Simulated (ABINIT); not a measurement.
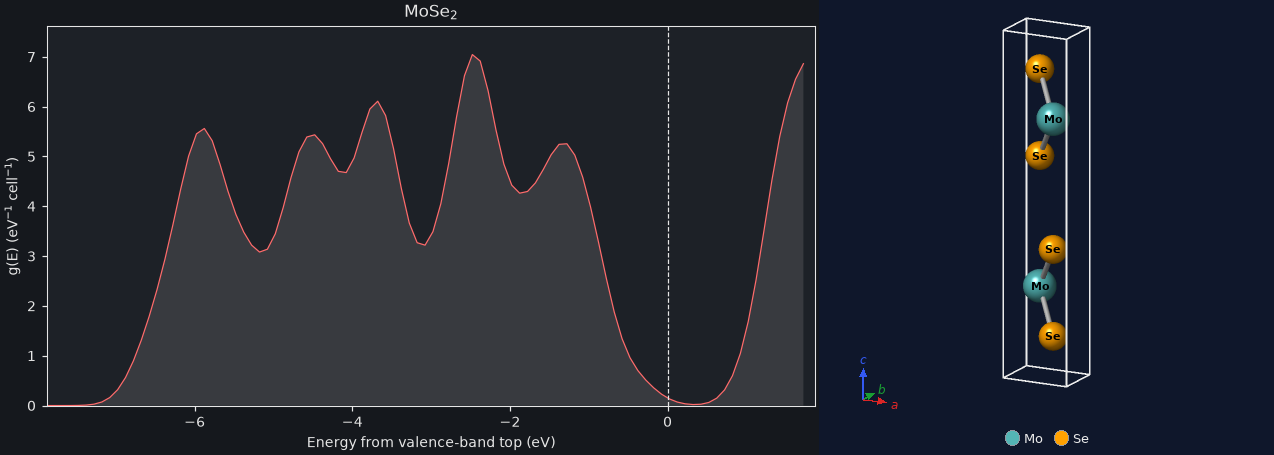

Density of states, beside the structure. Energies are counted from the top of the valence band. The DOS curve is built from the levels of the k mesh with Gaussians 0.55 eV wide, which also blur the band edges; ripples of that width can come from the mesh.

System: MoSe2, space group P6_3/mmc (No. 194), 6 atoms in the cell.

```
Mo Se
1.0
     3.28800    0.00000    0.00000
    -1.64400    2.84749    0.00000
     0.00000    0.00000   12.90000
Mo Se
2 4
Direct
  0.66667 0.33333 0.75000
  0.33333 0.66667 0.25000
  0.66667 0.33333 0.37500
  0.33333 0.66667 0.87500
  0.66667 0.33333 0.12500
  0.33333 0.66667 0.62500
```

Computed with ABINIT 10.8.3 (patched build): r2SCAN, JTH PAW PBE v2.0, no spin polarisation, no spin-orbit coupling, 9×9×2 k mesh, 490 eV cutoff.

**Metal or insulator, going by the density of states?**

There is a gap; over the k points computed it is 0.96 eV (indirect; the smallest direct gap on the k mesh is 1.48 eV).

The PAW data sets were made with another functional. The cell's inner coordinates are idealised or old. Spin-orbit coupling is left out, which matters for Mo and Se. LDA, GGA and most meta-GGA functionals understate gaps. The cell is at 7 GPa in this functional.

Timing: the r2SCAN band structure behind this (6 atoms in its input) needed 27 min on one thread of Arm Neoverse V1. Command: `abinit run.abi > log 2>&1`. The host was shared, so the time is rough.
